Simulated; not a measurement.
Take the following structure.

```
CELL_PARAMETERS angstrom
4.53255 0.00000 0.00000
0.00000 4.53255 0.00000
0.00000 0.00000 6.69845
ATOMIC_POSITIONS crystal
Cd 0.00000 0.00000 0.00000
Te 0.00000 0.50000 0.25000
Cd 0.50000 0.50000 0.50000
Te 0.50000 0.00000 0.75000
```

Question: Describe what this structure looks like.

Answer: The solid is CdTe. It is body-centred tetragonal, space group I-4m2 (No. 119). One cell contains 2 Cd, 2 Te, 4 atoms in all. Each Cd atom is coordinated by four Te in a tetrahedral arrangement at 2.82 Å. Te is coordinated by four Cd in a tetrahedral arrangement at 2.82 Å. The bonds build a three-dimensional framework.

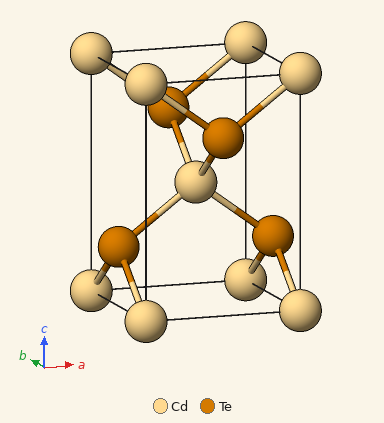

Crystal structure, ball-and-stick style, seen slightly off an axis. One conventional unit cell is outlined, and atoms on its boundary appear in each equivalent place.

It goes back to a structure as deposited in the Crystallography Open Database. The cell was then strained or its atoms displaced on purpose. It was run through an electronic-structure code as a DFT input.

The PBE single point behind this (2 atoms in its input) took 4.8 s of wall time on one thread of Intel Xeon 6975P-C (Granite Rapids), with a peak memory of 0.45 GiB. The host was shared, and the program was a development build.
